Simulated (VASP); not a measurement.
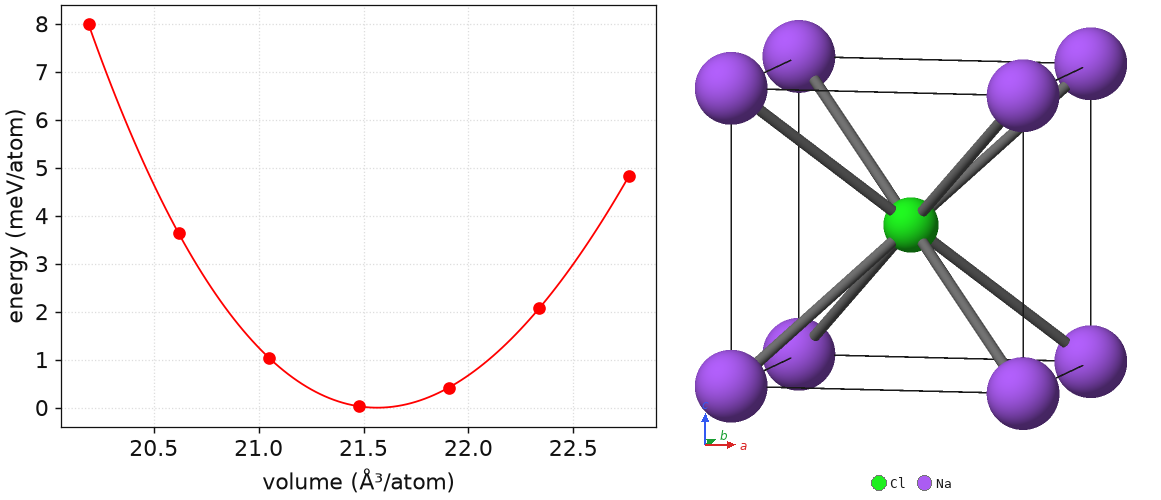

The plot gives the computed energy against volume for NaCl, space group Pm-3m (No. 221). The conventional cell is drawn beside the plot.

Structure:
```xyz
2
Lattice="3.5022 0.0000 0.0000 0.0000 3.5022 0.0000 0.0000 0.0000 3.5022" Properties=species:S:1:pos:R:3 pbc="T T T"
Cl    1.7511    1.7511    1.7511
Na    0.0000    0.0000    0.0000
```

Computed with VASP 6.6.1: plane-wave DFT, no spin polarisation; energies at scaled volumes of the given cell, shape and fractions fixed, counted from the fit's minimum, third-order Birch-Murnaghan fit. Level: PBE.

k mesh 8×8×8; occupations Fermi–Dirac; smearing width 0.05 eV; potentials VASP PAW PBE potentials, recommended; wave cutoff 520 eV.

From this curve and the settings, what does the calculation give for the pressure at the same points?

The pressure falls from 1.93 GPa at volume 20.19 Å³/atom to −1.28 GPa at 22.77 Å³/atom, and changes sign near 21.52 Å³/atom.

```csv
volume (Å³/atom),pressure (GPa)
20.19,1.93
20.62,1.23
21.05,0.61
21.48,0.05
21.91,-0.44
22.34,-0.88
22.77,-1.28
```

Wall-clock times with 2 atoms in the input: PBE single point, 9.2 s; PBE equation of state (7 runs), 9 to 68 s each. They ran on one MPI rank of Intel Xeon 6975P-C (Granite Rapids). Launch command: `mpirun -np 1 vasp_std > vasp.out`. The times give a sense of scale, and aren't a controlled comparison. The hosts were shared with other jobs.
